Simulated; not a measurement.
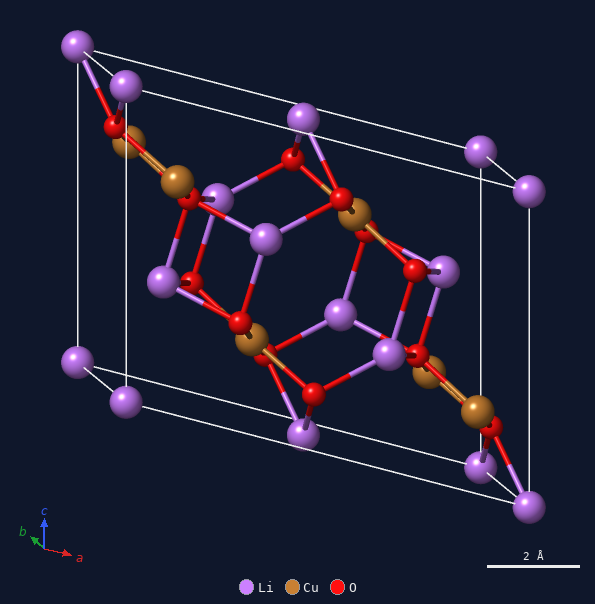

A ball-and-stick rendering, viewed slightly off an axis. Atoms at the boundary of the conventional unit cell (the box) are drawn once for each face, edge or corner they touch.

The composition is Li3Cu2O4.

### To which atoms is each Cu bonded?

Each Cu has four O in a square planar arrangement at about 1.9 Å. Some metal-metal contacts may not be counted.

### What extended units do the bonds make?

With all bonds counted the structure is a three-dimensional framework. Leaving out the bonds to Li, what remains is CuO2 chains along [010].

The initial geometry was a structure as deposited in the Crystallography Open Database, scaled to 98.2 % of the listed volume. Relaxation method: unnamed code, DFT, PAW plane waves, PBE.

The run behind this (9 atoms in its input) took 2.4 min of wall time on 2 threads of Intel Xeon 6975P-C (Granite Rapids). The host was shared, and the program was a development build.
